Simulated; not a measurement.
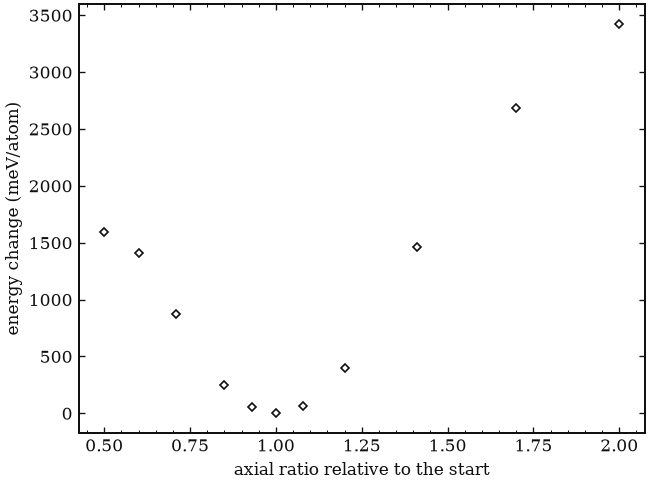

The picture above shows the energy change against relative axial ratio for AlN, space group Fm-3m (No. 225).

Structure:
```yaml
crystal:
  lattice:
    - [0.00000, 2.03452, 2.03452]
    - [2.03452, 0.00000, 2.03452]
    - [2.03452, 2.03452, 0.00000]
  atoms:
    - { symbol: Al, position: [0.50000, 0.50000, 0.50000] }
    - { symbol: N, position: [0.00000, 0.00000, 0.00000] }
```

Computed with an electronic-structure code: deformation of a crystal at fixed volume, lengths along the axis scaled against those across it, fractional coordinates fixed, by plane-wave density functional theory with PAW datasets, free energies less that of the undisturbed cell, pressure positive in compression; scalar-relativistic. Level: LDA, no spin polarisation.

- wave cutoff: 420 eV
- k mesh: 10×10×10
- occupations: Gaussian
- smearing width: 0.05 eV
- k shift: (0, 0, 0) (mesh steps)
- start: as given
- path: trigonal
- axis direction: (0.5774, 0.5774, 0.5774) (Cartesian unit vector)

From this curve and the settings, what does the calculation give for the pressure and gap on the k mesh at the same points?

The pressure goes from 1.6 GPa at relative axial ratio 0.50 to 52.3 GPa at 2.00, not monotonically, with a low of −11.0 GPa at 1.00, and changes sign near 0.60 and 1.31. The gap on the k mesh is closed at 6 of the 11 points and is largest, 4.292 eV, at 1.00.

```
axial ratio relative to the start  pressure (GPa)  gap on the k mesh (eV)
                             0.50             1.6                   0.000
                             0.60             0.0                   0.000
                             0.71            -4.6                   0.000
                             0.85            -9.2                   1.821
                             0.93           -10.6                   3.241
                             1.00           -11.0                   4.292
                             1.08           -10.4                   3.414
                             1.20            -7.6                   1.713
                             1.41             6.4                   0.000
                             1.70            31.8                   0.000
                             2.00            52.3                   0.000
```

Caveats: gap closes along the scan on a mesh chosen for the insulator; no spin polarisation, a magnetic state may lie lower; reference crystal is not relaxed.

Run times: 11 of the runs behind this (LDA single point; inputs of 2 atoms) took 0.45 to 1.2 s of wall time each (median 0.95 s), on one thread (processor not recorded). Launch command: `dft run input.yaml --threads 1 --pin off --max-ram 1228MiB --backend cpu --events-out ev --progress --plain --runs-dir out`. The program was a development build.
